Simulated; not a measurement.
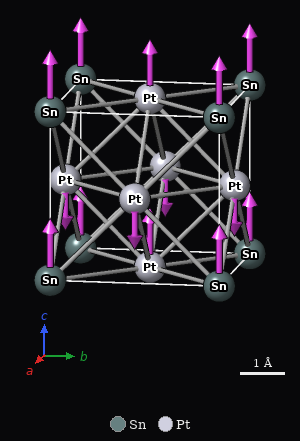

One vibrational mode of solid SnPt3 at the zone centre. Displacements are drawn as pink arrows; their common scale and sign are arbitrary. Style: ball-and-stick. Shown: the cell of the calculation, slightly off an axis.

These are results of DFT LDA, scalar-relativistic, plane waves, PAW, not measurements. (plane-wave cutoff 420 eV; k-point mesh 10 × 10 × 10; occupations fermi dirac; smearing width 0.15 eV; no spin polarisation)

The frequencies depend somewhat on the k-mesh and the smearing.

> What mode is this, and where does it lie in the spectrum?

This is the T₁u mode (triply degenerate; one member of the set is drawn) at 5.39 THz, the highest optical level, infrared-active by symmetry. All motion is along c; the kinetic energy is shared as Pt 78 %, Sn 22 %. The crystal is a metal, so free carriers screen the infrared response.

Run time: a run of the LDA phonon calculation behind this took 2.9 min of wall time on one thread of Intel Xeon Platinum 8259CL (Skylake/Cascade Lake), with a peak memory of 1.8 GiB. The host was shared, and the program was a development build.
